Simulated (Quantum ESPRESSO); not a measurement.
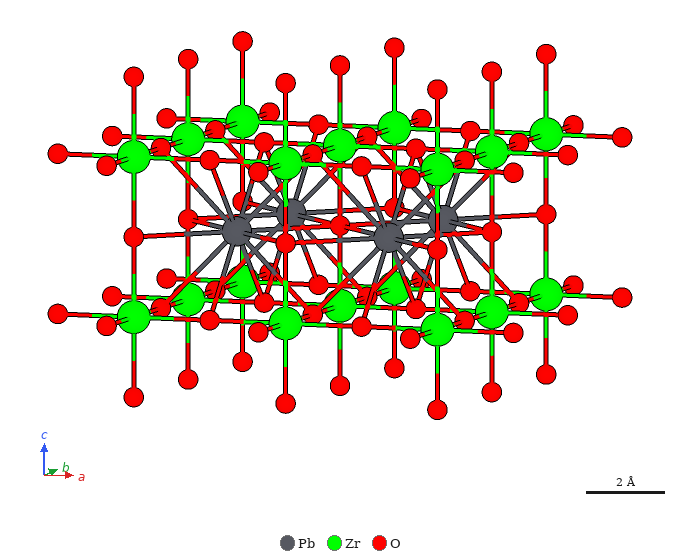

Figure 1. The structure as given in the input (ball-and-stick view of the cell of the calculation, repeated 2 × 2 × 1, seen slightly off an axis; bonded neighbours outside the cell are drawn too). An atom can appear more than once, as a periodic image.

Single-point calculation of ZrPbO₃

ZrPbO₃ (Pm-3m, 5 atoms in the cell), computed with Kohn-Sham DFT of a periodic cell, PBEsol, GBRV 1.5 PBEsol, no spin polarisation (Quantum ESPRESSO 7.5).

The structure derives from a Materials Project entry. The volume is scaled by 0.98.

**Input**
```
&CONTROL
  calculation = 'scf'
  prefix = 'pwscf'
  outdir = './tmp'
  pseudo_dir = './pseudo'
  tprnfor = .true.
  tstress = .true.
  disk_io = 'nowf'
/
&SYSTEM
  ibrav = 0
  nat = 5
  ntyp = 3
  ecutwfc = 45
  ecutrho = 360
  nbnd = 31
  occupations = 'smearing'
  smearing = 'fd'
  degauss = 0.00367493
/
&ELECTRONS
  conv_thr = 1d-09
  electron_maxstep = 120
  mixing_beta = 0.5
/
ATOMIC_SPECIES
Pb   207.2000 pb_pbesol_v1.uspp.F.UPF
Zr    91.2240 zr_pbesol_v1.uspp.F.UPF
O     15.9990 o_pbesol_v1.2.uspp.F.UPF
CELL_PARAMETERS angstrom
   4.1806842764    0.0000000000    0.0000000000
   0.0000000000    4.1806842764    0.0000000000
   0.0000000000    0.0000000000    4.1806842764
ATOMIC_POSITIONS crystal
Pb     0.5000000000    0.5000000000    0.5000000000
Zr     0.0000000000    0.0000000000    0.0000000000
O      0.0000000000    0.5000000000    0.0000000000
O      0.0000000000    0.0000000000    0.5000000000
O      0.5000000000    0.0000000000    0.0000000000
K_POINTS automatic
6 6 6 0 0 0
```

Machine: 2 threads of Arm Neoverse V2, 24 GiB of memory available, shared host.

Command:
```bash
OMP_NUM_THREADS=1 mpirun -n 2 pw.x -nk 2 -in pw.in > pw.out
```

**Output**
```
This program is part of the open-source Quantum ESPRESSO suite
     for quantum simulation of materials; please cite
         "P. Giannozzi et al., J. Phys.:Condens. Matter 21 395502 (2009);
         "P. Giannozzi et al., J. Phys.:Condens. Matter 29 465901 (2017);
         "P. Giannozzi et al., J. Chem. Phys. 152 154105 (2020);
          URL
     in publications or presentations arising from this work. More details at

     Message from routine setup:
     using ibrav=0 with symmetry is DISCOURAGED, use correct ibrav instead

     K-points division:     npool     =       2
     Subspace diagonalization in iterative solution of the eigenvalue problem:
     a serial algorithm will be used

     G-vector sticks info
     --------------------
     sticks:   dense  smooth     PW     G-vecs:    dense   smooth      PW
     Sum        1789     885    277                57051    20005    3407

     Using Slab Decomposition

     bravais-lattice index     =            0
     lattice parameter (alat)  =       7.9003  a.u.
     unit-cell volume          =     493.1042 (a.u.)^3
     number of atoms/cell      =            5
     number of atomic types    =            3
     number of electrons       =        44.00
     number of Kohn-Sham states=           31
     kinetic-energy cutoff     =      45.0000  Ry
     charge density cutoff     =     360.0000  Ry
     scf convergence threshold =      1.0E-09
     mixing beta               =       0.5000
     number of iterations used =            8  plain     mixing
     Exchange-correlation= SLA  PW   PSX  PSC
                           (   1   4  10   8   0   0   0)

     celldm(1)=   7.900348  celldm(2)=   0.000000  celldm(3)=   0.000000
     celldm(4)=   0.000000  celldm(5)=   0.000000  celldm(6)=   0.000000

     crystal axes: (cart. coord. in units of alat)
               a(1) = (   1.000000   0.000000   0.000000 )
               a(2) = (   0.000000   1.000000   0.000000 )
               a(3) = (   0.000000   0.000000   1.000000 )

     reciprocal axes: (cart. coord. in units 2 pi/alat)
               b(1) = (  1.000000  0.000000  0.000000 )
               b(2) = (  0.000000  1.000000  0.000000 )
               b(3) = (  0.000000  0.000000  1.000000 )

     PseudoPot. # 1 for Pb read from file:
     pb_pbesol_v1.uspp.F.UPF
     Pseudo is Ultrasoft + core correction, Zval = 14.0
     Generated by new atomic code, or converted to UPF format
     Using radial grid of  899 points,  6 beta functions with:
                l(1) =   0
                l(2) =   0
                l(3) =   1
                l(4) =   1
                l(5) =   2
                l(6) =   2
     Q(r) pseudized with  6 coefficients,  rinner =    1.000   1.000   1.000
                                                       1.000   1.000

     PseudoPot. # 2 for Zr read from file:
     zr_pbesol_v1.uspp.F.UPF
     Pseudo is Ultrasoft + core correction, Zval = 12.0
     Generated by new atomic code, or converted to UPF format
     Using radial grid of  887 points,  6 beta functions with:
                l(1) =   0
                l(2) =   0
                l(3) =   1
                l(4) =   1
                l(5) =   2
                l(6) =   2
     Q(r) pseudized with  6 coefficients,  rinner =    1.200   1.200   1.200
                                                       1.200   1.200

     PseudoPot. # 3 for O  read from file:
     o_pbesol_v1.2.uspp.F.UPF
     Pseudo is Ultrasoft + core correction, Zval =  6.0
     Generated by new atomic code, or converted to UPF format
     Using radial grid of  737 points,  5 beta functions with:
                l(1) =   0
                l(2) =   0
                l(3) =   1
                l(4) =   1
                l(5) =   2
     Q(r) pseudized with  8 coefficients,  rinner =    0.900   0.900   0.900
                                                       0.900   0.900

     atomic species   valence    mass     pseudopotential
     Pb               14.00   207.20000     Pb( 1.00)
     Zr               12.00    91.22400     Zr( 1.00)
     O                 6.00    15.99900     O ( 1.00)

     48 Sym. Ops., with inversion, found

   Cartesian axes

     site n.     atom                  positions (alat units)
         1        Pb     tau(   1) = (   0.5000000   0.5000000   0.5000000  )
         2        Zr     tau(   2) = (   0.0000000   0.0000000   0.0000000  )
         3        O      tau(   3) = (   0.0000000   0.5000000   0.0000000  )
         4        O      tau(   4) = (   0.0000000   0.0000000   0.5000000  )
         5        O      tau(   5) = (   0.5000000   0.0000000   0.0000000  )

     number of k points=    20  Fermi-Dirac smearing, width (Ry)=  0.0037
                       cart. coord. in units 2pi/alat
        k(    1) = (   0.0000000   0.0000000   0.0000000), wk =   0.0092593
        k(    2) = (   0.0000000   0.0000000   0.1666667), wk =   0.0555556
        k(    3) = (   0.0000000   0.0000000   0.3333333), wk =   0.0555556
        k(    4) = (   0.0000000   0.0000000  -0.5000000), wk =   0.0277778
        k(    5) = (   0.0000000   0.1666667   0.1666667), wk =   0.1111111
        k(    6) = (   0.0000000   0.1666667   0.3333333), wk =   0.2222222
        k(    7) = (   0.0000000   0.1666667  -0.5000000), wk =   0.1111111
        k(    8) = (   0.0000000   0.3333333   0.3333333), wk =   0.1111111
        k(    9) = (   0.0000000   0.3333333  -0.5000000), wk =   0.1111111
        k(   10) = (   0.0000000  -0.5000000  -0.5000000), wk =   0.0277778
        k(   11) = (   0.1666667   0.1666667   0.1666667), wk =   0.0740741
        k(   12) = (   0.1666667   0.1666667   0.3333333), wk =   0.2222222
        k(   13) = (   0.1666667   0.1666667  -0.5000000), wk =   0.1111111
        k(   14) = (   0.1666667   0.3333333   0.3333333), wk =   0.2222222
        k(   15) = (   0.1666667   0.3333333  -0.5000000), wk =   0.2222222
        k(   16) = (   0.1666667  -0.5000000  -0.5000000), wk =   0.0555556
        k(   17) = (   0.3333333   0.3333333   0.3333333), wk =   0.0740741
        k(   18) = (   0.3333333   0.3333333  -0.5000000), wk =   0.1111111
        k(   19) = (   0.3333333  -0.5000000  -0.5000000), wk =   0.0555556
        k(   20) = (  -0.5000000  -0.5000000  -0.5000000), wk =   0.0092593

     Dense  grid:    57051 G-vectors     FFT dimensions: (  48,  48,  48)

     Smooth grid:    20005 G-vectors     FFT dimensions: (  36,  36,  36)

     Check: negative core charge=   -0.000003

     Initial potential from superposition of free atoms

     starting charge      43.9959, renormalised to      44.0000

     negative rho (up, down):  7.655E-02 0.000E+00
     Starting wfcs are   34 randomized atomic wfcs

     Self-consistent Calculation

     iteration #  1     ecut=    45.00 Ry     beta= 0.50
     Davidson diagonalization with overlap
     ethr =  1.00E-02,  avg # of iterations =  3.6

     negative rho (up, down):  7.740E-02 0.000E+00

     total energy              =    -359.49063575 Ry
     estimated scf accuracy    <       1.81678877 Ry

     iteration #  2     ecut=    45.00 Ry     beta= 0.50
     Davidson diagonalization with overlap
     ethr =  4.13E-03,  avg # of iterations =  2.0

     negative rho (up, down):  7.828E-02 0.000E+00

     total energy              =    -359.94009095 Ry
     estimated scf accuracy    <       1.23993936 Ry

     iteration #  3     ecut=    45.00 Ry     beta= 0.50
     Davidson diagonalization with overlap
     ethr =  2.82E-03,  avg # of iterations =  2.0

     negative rho (up, down):  7.924E-02 0.000E+00

     total energy              =    -360.17093814 Ry
     estimated scf accuracy    <       0.02318950 Ry

     iteration #  4     ecut=    45.00 Ry     beta= 0.50
     Davidson diagonalization with overlap
     ethr =  5.27E-05,  avg # of iterations =  4.5

     negative rho (up, down):  7.991E-02 0.000E+00

     total energy              =    -360.17329438 Ry
     estimated scf accuracy    <       0.00155356 Ry

     iteration #  5     ecut=    45.00 Ry     beta= 0.50
     Davidson diagonalization with overlap
     c_bands:  1 eigenvalues not converged
     ethr =  3.53E-06,  avg # of iterations =  8.8

     negative rho (up, down):  8.017E-02 0.000E+00

     total energy              =    -360.17339527 Ry
     estimated scf accuracy    <       0.00009215 Ry

     iteration #  6     ecut=    45.00 Ry     beta= 0.50
     Davidson diagonalization with overlap
     ethr =  2.09E-07,  avg # of iterations =  9.4

     negative rho (up, down):  8.023E-02 0.000E+00

     total energy              =    -360.17344231 Ry
     estimated scf accuracy    <       0.00004288 Ry

     iteration #  7     ecut=    45.00 Ry     beta= 0.50
     Davidson diagonalization with overlap
     ethr =  9.74E-08,  avg # of iterations =  2.5

     negative rho (up, down):  8.026E-02 0.000E+00

     total energy              =    -360.17345357 Ry
     estimated scf accuracy    <       0.00000656 Ry

     iteration #  8     ecut=    45.00 Ry     beta= 0.50
     Davidson diagonalization with overlap
     ethr =  1.49E-08,  avg # of iterations =  4.0

     negative rho (up, down):  8.027E-02 0.000E+00

     total energy              =    -360.17345616 Ry
     estimated scf accuracy    <       0.00000134 Ry

     iteration #  9     ecut=    45.00 Ry     beta= 0.50
     Davidson diagonalization with overlap
     ethr =  3.04E-09,  avg # of iterations =  2.2

     negative rho (up, down):  8.027E-02 0.000E+00

     total energy              =    -360.17345626 Ry
     estimated scf accuracy    <       0.00000012 Ry

     iteration # 10     ecut=    45.00 Ry     beta= 0.50
     Davidson diagonalization with overlap
     ethr =  2.63E-10,  avg # of iterations =  2.9

     negative rho (up, down):  8.027E-02 0.000E+00

     End of self-consistent calculation

          k = 0.0000 0.0000 0.0000 (  2517 PWs)   bands (ev):

   -37.5321 -15.7354 -15.7354 -15.7354  -7.2257  -6.8516  -6.8516  -6.3302
    -6.3302  -6.3302  -6.1333  -6.1333   3.0974   6.8782   6.8782   6.8782
     8.3973   8.3973   8.3973   8.9535   8.9535   8.9535  13.0040  13.0040
    13.0040  15.6543  15.6543  15.6543  16.7630  16.7630  18.4684

          k = 0.0000 0.0000 0.1667 (  2505 PWs)   bands (ev):

   -37.5314 -15.8022 -15.7337 -15.7337  -7.1211  -6.8102  -6.7219  -6.3346
    -6.3346  -6.3297  -6.1767  -6.0818   2.8805   6.9060   6.9060   6.9905
     8.2174   8.2174   8.3342   8.3893   8.9129   8.9129  13.0156  13.5036
    13.5036  14.3864  15.5266  15.5266  16.8024  17.6461  18.4739

          k = 0.0000 0.0000 0.3333 (  2517 PWs)   bands (ev):

   -37.5299 -15.9301 -15.7305 -15.7305  -6.9928  -6.7025  -6.4869  -6.3435
    -6.3435  -6.3287  -6.2884  -5.8426   2.5155   6.1628   6.9254   6.9254
     7.9295   7.9295   8.2133   8.6867   8.9082   8.9082  12.6070  13.0390
    14.2355  14.2355  15.5358  15.5358  16.8599  18.4789  18.8935

          k = 0.0000 0.0000-0.5000 (  2496 PWs)   bands (ev):

   -37.5291 -15.9913 -15.7289 -15.7289  -6.9440  -6.6153  -6.4237  -6.3776
    -6.3479  -6.3479  -6.3283  -5.6330   2.3586   5.5650   6.9082   6.9082
     7.8362   7.8362   8.1555   8.9202   8.9202   9.2900  11.6483  13.0508
    14.3407  14.3407  15.8415  15.8415  16.8814  18.4811  19.3311

          k = 0.0000 0.1667 0.1667 (  2528 PWs)   bands (ev):

   -37.5306 -15.8015 -15.7993 -15.7321  -7.0196  -6.7092  -6.6640  -6.3352
    -6.3336  -6.3319  -6.1533  -6.0857   2.7157   6.8111   6.9530   7.1065
     7.8063   8.0717   8.1090   8.5371   8.6508   8.8284  13.4526  13.5877
    13.6740  14.3468  14.7850  15.3250  17.2310  18.1014  18.4784

          k = 0.0000 0.1667 0.3333 (  2536 PWs)   bands (ev):

   -37.5291 -15.9278 -15.7967 -15.7288  -6.9388  -6.5809  -6.4539  -6.3439
    -6.3340  -6.3212  -6.2097  -5.8619   2.4190   6.1679   6.8563   7.0131
     7.4330   7.8115   7.9928   8.5599   8.7747   8.8758  12.7804  13.5465
    14.2310  14.2604  15.2293  15.2578  17.3691  18.4812  19.2849

          k = 0.0000 0.1667-0.5000 (  2522 PWs)   bands (ev):

   -37.5284 -15.9888 -15.7949 -15.7272  -6.9189  -6.4810  -6.3998  -6.3679
    -6.3485  -6.3339  -6.2356  -5.6441   2.2849   5.5782   6.7674   7.0111
     7.3939   7.7273   8.1435   8.5143   8.7725   9.0298  12.2248  13.5779
    14.1895  14.2156  15.5709  15.7938  17.3789  18.4824  19.7375

          k = 0.0000 0.3333 0.3333 (  2518 PWs)   bands (ev):

   -37.5277 -15.9242 -15.9222 -15.7253  -6.9728  -6.3869  -6.3805  -6.3453
    -6.3438  -6.1580  -5.9824  -5.8730   2.2285   6.0991   6.3482   6.9464
     7.1835   7.2302   7.5645   8.5406   8.6379   9.0277  13.0785  13.9690
    13.9796  14.6457  14.8165  15.6578  17.7116  18.4836  20.3882

          k = 0.0000 0.3333-0.5000 (  2518 PWs)   bands (ev):

   -37.5269 -15.9839 -15.9209 -15.7236  -6.9987  -6.3646  -6.3498  -6.3449
    -6.3327  -6.0973  -5.9636  -5.6691   2.1353   5.6024   6.2725   6.7997
     7.2337   7.2904   7.4816   8.2334   8.6045   9.1788  13.2114  13.8334
    13.8474  14.6112  15.2398  16.1028  17.7162  18.4843  20.8896

          k = 0.0000-0.5000-0.5000 (  2496 PWs)   bands (ev):

   -37.5262 -15.9814 -15.9814 -15.7218  -7.0401  -6.3545  -6.3504  -6.3504
    -6.3055  -6.0271  -5.6834  -5.6834   2.0598   5.5453   5.7332   7.0255
     7.0255   7.3552   7.3552   7.7384   8.5564   9.3896  13.5891  13.6950
    13.6950  15.1511  15.1511  16.3864  17.6991  18.4853  21.2284

          k = 0.1667 0.1667 0.1667 (  2515 PWs)   bands (ev):

   -37.5299 -15.8004 -15.7977 -15.7977  -6.8726  -6.6439  -6.6439  -6.3431
    -6.3431  -6.3070  -6.0987  -6.0987   2.6087   6.6560   6.6560   7.3578
     7.6821   7.6821   8.4258   8.4258   8.4615   8.6207  13.0986  13.9903
    13.9903  14.4103  14.8227  14.8227  18.1038  18.1038  18.4811

          k = 0.1667 0.1667 0.3333 (  2508 PWs)   bands (ev):

   -37.5284 -15.9256 -15.7955 -15.7943  -6.7838  -6.6007  -6.4460  -6.3559
    -6.3395  -6.2432  -6.1305  -5.8560   2.3949   6.1621   6.3181   6.8498
     7.5387   7.5601   8.0696   8.5433   8.6701   8.7047  12.5630  13.9887
    14.1160  14.6527  15.1379  15.2380  18.1012  18.4825  19.4585

          k = 0.1667 0.1667-0.5000 (  2514 PWs)   bands (ev):

   -37.5277 -15.9865 -15.7935 -15.7926  -6.7741  -6.5776  -6.3948  -6.3597
    -6.3358  -6.2098  -6.1506  -5.6351   2.2903   5.5873   6.1572   6.8935
     7.5213   7.6320   7.8752   8.5863   8.7077   8.7079  12.4917  13.5958
    14.0997  14.6987  15.6722  15.7105  18.0870  18.4830  19.9449

          k = 0.1667 0.3333 0.3333 (  2510 PWs)   bands (ev):

   -37.5269 -15.9222 -15.9205 -15.7913  -6.7895  -6.4438  -6.4372  -6.3486
    -6.3327  -6.0805  -5.8961  -5.8177   2.3249   6.0244   6.0586   6.3609
     6.4222   7.5844   7.9271   8.4211   8.5379   9.0391  12.6863  14.0465
    14.5371  15.0075  15.0402  15.6772  18.4835  18.6561  20.3793

          k = 0.1667 0.3333-0.5000 (  2520 PWs)   bands (ev):

   -37.5262 -15.9819 -15.9191 -15.7895  -6.8214  -6.4424  -6.4008  -6.3458
    -6.3201  -6.0160  -5.8559  -5.6177   2.2800   5.6033   5.9105   6.1941
     6.3732   7.5149   7.7135   8.3744   8.5001   9.1737  13.3036  13.4513
    14.5730  15.0145  15.4997  16.0991  18.4838  18.6509  20.8916

          k = 0.1667-0.5000-0.5000 (  2500 PWs)   bands (ev):

   -37.5254 -15.9796 -15.9796 -15.7877  -6.8673  -6.4078  -6.4078  -6.3417
    -6.3049  -5.9420  -5.6092  -5.6092   2.2633   5.5491   5.7331   6.0104
     6.0104   7.0663   7.7347   8.3937   8.3937   9.3838  13.8007  13.8007
    14.0281  15.4741  15.4741  16.3973  18.4848  18.6143  20.8586

          k = 0.3333 0.3333 0.3333 (  2485 PWs)   bands (ev):

   -37.5254 -15.9186 -15.9169 -15.9169  -6.5672  -6.5150  -6.5150  -6.3250
    -6.3250  -5.8225  -5.7251  -5.7251   2.5251   5.5114   5.5114   6.2075
     6.2075   6.4805   7.0244   8.9740   8.9740   9.1037  12.9380  14.5442
    14.5442  15.6359  15.6359  15.7922  18.4839  20.2737  20.2737

          k = 0.3333 0.3333-0.5000 (  2508 PWs)   bands (ev):

   -37.5247 -15.9780 -15.9160 -15.9152  -6.5887  -6.5470  -6.4695  -6.3224
    -6.3121  -5.7353  -5.6842  -5.5259   2.6245   5.2605   5.4578   5.6411
     6.1986   6.4332   6.4564   9.0333   9.0761   9.2134  13.7720  13.8901
    14.9190  15.7138  16.0426  16.1108  18.4836  19.9349  20.8503

          k = 0.3333-0.5000-0.5000 (  2492 PWs)   bands (ev):

   -37.5239 -15.9760 -15.9760 -15.9138  -6.6144  -6.4989  -6.4989  -6.3159
    -6.3037  -5.6464  -5.4837  -5.4837   2.8345   5.2013   5.2013   5.5566
     5.7161   5.7512   6.3402   9.1523   9.1523   9.3725  14.3798  14.3798
    14.6614  16.0754  16.0754  16.4206  18.4841  19.6840  20.7127

          k =-0.5000-0.5000-0.5000 (  2512 PWs)   bands (ev):

   -37.5232 -15.9742 -15.9742 -15.9742  -6.5372  -6.5372  -6.5372  -6.3030
    -6.3030  -5.4279  -5.4279  -5.4279   3.3609   4.9127   4.9127   4.9127
     5.5604   5.5604   5.8499   9.3668   9.3668   9.3668  14.8955  14.8955
    14.8955  16.4329  16.4329  16.4329  18.4832  19.6799  19.6799

     the Fermi energy is    10.5233 ev

!    total energy              =    -360.17345628 Ry
     estimated scf accuracy    <          4.4E-10 Ry
     smearing contrib. (-TS)   =      -0.00000000 Ry
     internal energy E=F+TS    =    -360.17345628 Ry

     The total energy is F=E-TS. E is the sum of the following terms:
     one-electron contribution =     -66.94252426 Ry
     hartree contribution      =      62.42174712 Ry
     xc contribution           =    -102.31979555 Ry
     ewald contribution        =    -253.33288359 Ry

     convergence has been achieved in  10 iterations

     negative rho (up, down):  8.027E-02 0.000E+00

     Forces acting on atoms (cartesian axes, Ry/au):

     atom    1 type  1   force =     0.00000000    0.00000000    0.00000000
     atom    2 type  2   force =     0.00000000    0.00000000    0.00000000
     atom    3 type  3   force =     0.00000000    0.00000000    0.00000000
     atom    4 type  3   force =     0.00000000    0.00000000    0.00000000
     atom    5 type  3   force =     0.00000000    0.00000000    0.00000000

     Total force =     0.000000     Total SCF correction =     0.000000

     Computing stress (Cartesian axis) and pressure

     negative rho (up, down):  8.027E-02 0.000E+00
          total   stress  (Ry/bohr**3)                   (kbar)     P=      -46.37
  -0.00031518   0.00000000   0.00000000          -46.37        0.00        0.00
   0.00000000  -0.00031518   0.00000000            0.00      -46.37        0.00
   0.00000000   0.00000000  -0.00031518            0.00        0.00      -46.37

=------------------------------------------------------------------------------=
   JOB DONE.
=------------------------------------------------------------------------------=
```

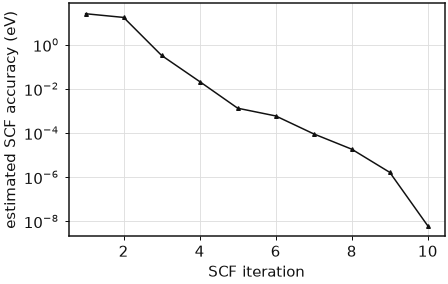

Figure 2. Convergence of the self-consistent field: estimated SCF accuracy against the iteration. The field takes 10 iterations in all.

**Key numbers**

```json
{"quantity": "outcome", "value": "converged"}
{"quantity": "space group (tolerance 0.01 Å)", "value": "Pm-3m (221)"}
{"quantity": "electrons treated", "value": "44"}
{"quantity": "free energy", "value": "−4900.4095 eV"}
{"quantity": "Fermi energy", "value": "10.523 eV"}
{"quantity": "gap on the k-point mesh", "value": "2.26 eV"}
{"quantity": "pressure", "value": "−4.64 GPa"}
{"quantity": "largest force (length of the vector)", "value": "under 0.001 eV/Å"}
{"quantity": "wall time", "value": "19 s (CPU time 37 s)"}
{"quantity": "peak memory", "value": "0.34 GiB"}
```

**Remarks**

Notes on the run: negative rho. Spin–orbit coupling is left out, which matters for Pb.
